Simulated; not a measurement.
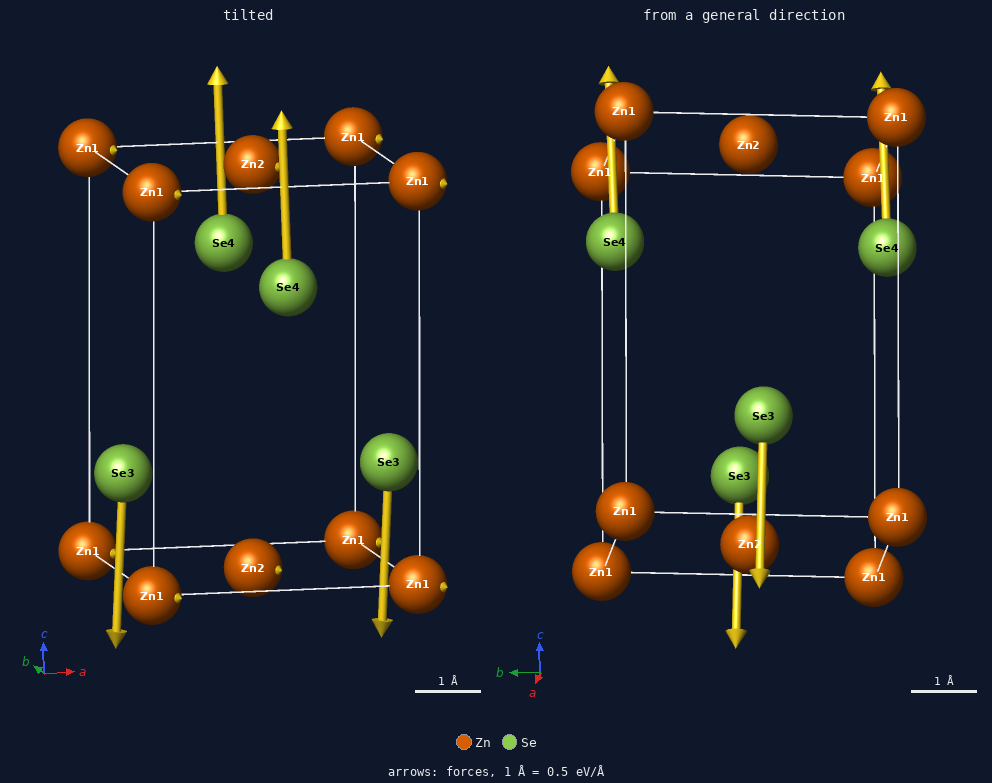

Structure drawing (spheres-only), viewed slightly off an axis and from a general direction. Lines trace the edges of the simulation cell. The arrows are the computed forces on the atoms.

System: ZnSe. Calculation details: DFT PBE, scalar-relativistic, plane waves, PAW; a 420 eV plane-wave basis, k-grid 8×8×6, Gaussian smearing of 0.02 eV, no spin polarisation.

Question: Has this structure been optimised to equilibrium?

Answer: No. The atoms still feel forces of up to about 1.2 eV/Å, far above a usual threshold of 0.01 to 0.03 eV/Å.

Question: Which atom carries the strongest force?

Answer: Se3 and Se4, about 1.2 eV/Å.

The model was built from a structure listed in the Materials Project. The cell was then strained or its atoms displaced on purpose. The program was used for an electronic-structure calculation on it.

The PBE single point behind this (4 atoms in its input) took 62 s (wall time) on one thread (processor not recorded). Command: `dft run input.yaml --threads 1 --pin off --max-ram 1331MiB --backend cpu --events-out ev --progress --plain --runs-dir out`. The program was a development build.
